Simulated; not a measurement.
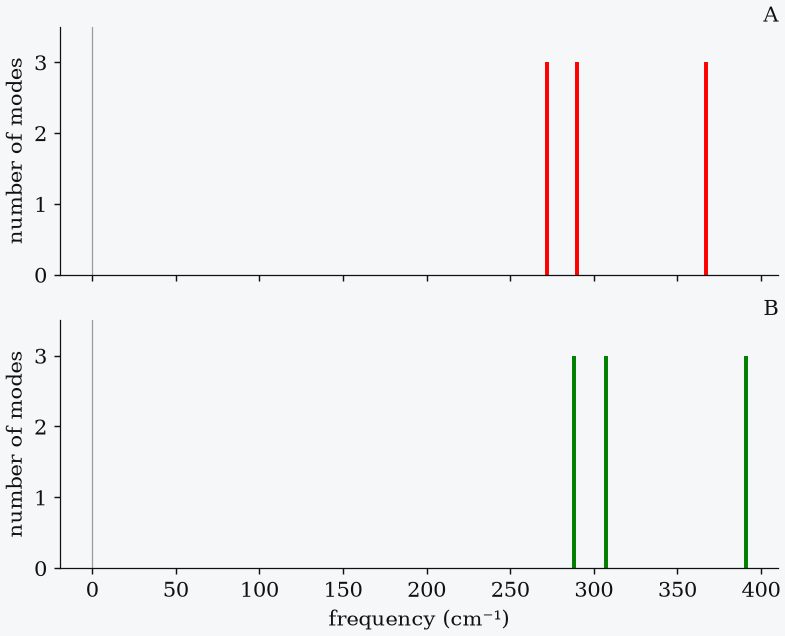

The figure compares two calculations of the zone-centre optical phonon frequencies (the three acoustic modes are left out). The first is for TiAl₃, space group Pm-3m (No. 221).

Structure:
```
Ti Al
1.0
     3.86818    0.00000    0.00000
     0.00000    3.86818    0.00000
     0.00000    0.00000    3.86818
Ti Al
1 3
Direct
  0.00000 0.00000 0.00000
  0.50000 0.50000 0.00000
  0.50000 0.00000 0.50000
  0.00000 0.50000 0.50000
```

Method: harmonic phonon frequencies at the zone centre with atoms at rest in the given cell, without the long-range term of polar modes, the three translations left out, imaginary frequencies are negative; plane waves with PAW datasets, Γ-centred k mesh. Level: PBEsol, no spin polarisation.

wave cutoff 420 eV; k mesh 12×12×12; occupations Fermi–Dirac; smearing width 0.15 eV; pressure 8 GPa; phonon method linear response.

In the second, the cell is expanded by 3.9 % in volume, to 15.03 Å³/atom, with shape and atoms relaxed (pressure 3 GPa against 8).

Q: Which of A and B is the second calculation, and what did the change do?

A: A. The highest mode falls from 390.8 to 366.9 cm⁻¹ (−6.1 %) and the lowest optical mode falls from 288.1 to 272.0 cm⁻¹ (−5.6 %). The shift of the highest mode amounts to a Grüneisen parameter of 1.67.

For both, limits of the calculation: metal sensitive to the k mesh.

Of two timed runs behind this (PBEsol phonon), the shorter took 3.8 min of wall time and the longer 4.6 min, on one thread of AMD EPYC 7571. Launch command: `dft run input.yaml --threads 1 --pin off --max-ram 3072MiB --backend cpu --events-out ev --progress --plain --runs-dir out`. The hosts were shared with other jobs. The program was a development build.
